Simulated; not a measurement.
## Electronic structure of Co in real space

The calculation's input:

```
crystal:
  lattice:
    - [2.4730079999, 0.0, 0.0]
    - [-1.2365039999, 2.1416877517, 0.0]
    - [0.0, 0.0, 4.0346288822]
  atoms:
    - { symbol: Co, position: [0.6666666667, 0.3333333333, 0.256733648], spin: 2.1 }
    - { symbol: Co, position: [0.3333333333, 0.6666666667, 0.743266352], spin: 2.1 }
basis:
  ecutwfc: 500
kpoints:
  mp_grid: { grid: [18, 18, 8] }
hamiltonian:
  xc: r2scan
scf:
  occupations: { method: gaussian, width: 0.15 }
output:
  forces: true
  stress: true
  eigenvalues: true
  populations: true
  write_density: true
  write_potential: true
  elf: true
  volumetric_format: npy
magnetization:
  spin_polarized: true
```

Launched as:

```sh
dft run input.yaml --threads 2 --pin off --max-ram 5120MiB --backend cpu --events-out ev --progress --plain --runs-dir out
```

Below, planes, directions and counts refer to the conventional cell (a = 2.47 Å, b = 2.47 Å, c = 4.03 Å, α = 90.00°, β = 90.00°, γ = 120.00°).

Space group P-3m1; a structure from a database of computed crystals, not necessarily the ambient phase; spin-polarised.

These are results of DFT r2SCAN, scalar-relativistic, plane waves, PAW, not measurements.

Core electrons are frozen (PAW), and the valence fields are smoothed inside the atomic spheres.

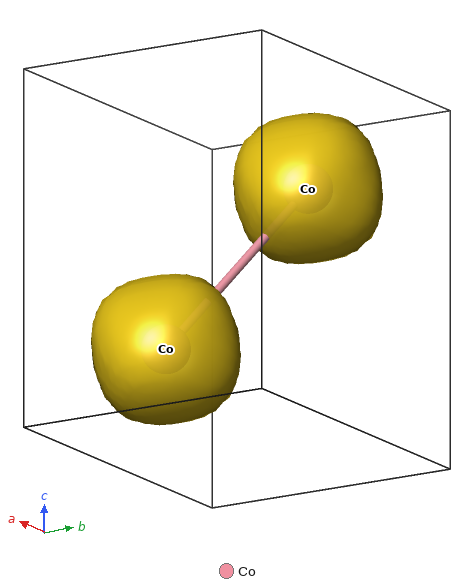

Figure 1. Isosurfaces of the spin density (up minus down) at +0.2 (yellow) and −0.2 e/Å³ (cyan), seen at an oblique angle. Sticks mark near contacts.

Q: Which atoms carry the moments, and with what signs?

A: The spin density sits on Co: +1.9 μB (×2) in one cell of 2 atoms: parallel moments (a ferromagnetic arrangement) in this solution. The cell of the calculation (2 atoms) carries 3.6 μB of net spin moment. Only one sign reaches the isovalue.

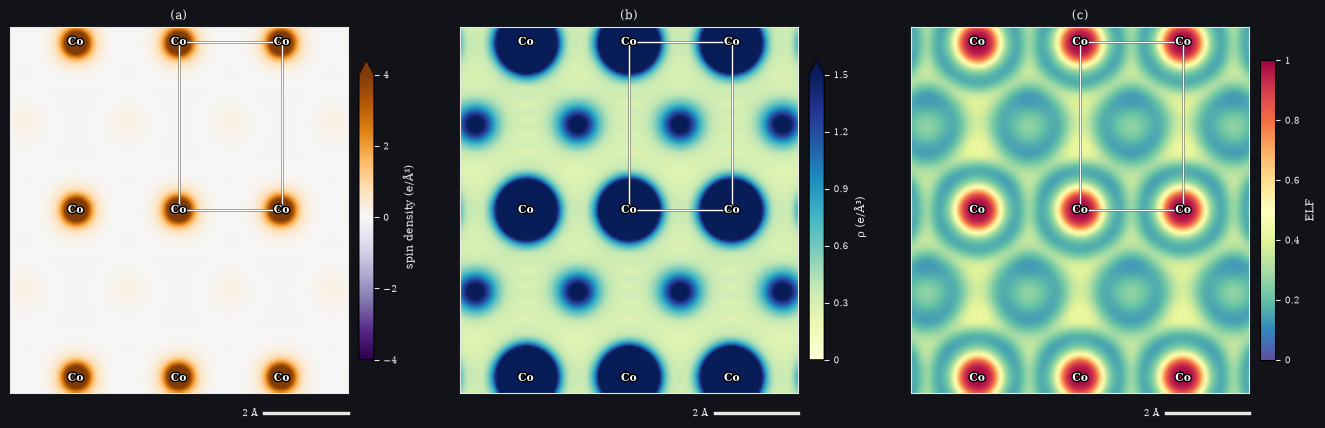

Figure 2. (a) spin density; (b) valence pseudo-density; (c) electron localisation function on the (100) plane of the conventional cell.

Q: Interpret the plot.

A:
- Atoms in the plane: Co.
- Atoms just off the plane (Co, 0.7 Å away) can leave unmarked features too.
- Co–Co (2.47 Å): ρ at the midpoint is about 0.37 e/Å³; the ELF is about 0.25 at the midpoint; no shared electron pair shows on this line.
- Between the atoms the lowest density in this plane is 0.26 e/Å³.
- The features right at Co lie inside the PAW spheres, where the map follows smoothed inner orbitals and isn't to be read closely.

Q: Does the calculation give a band gap?

A: It has no gap at the Fermi level in this calculation.
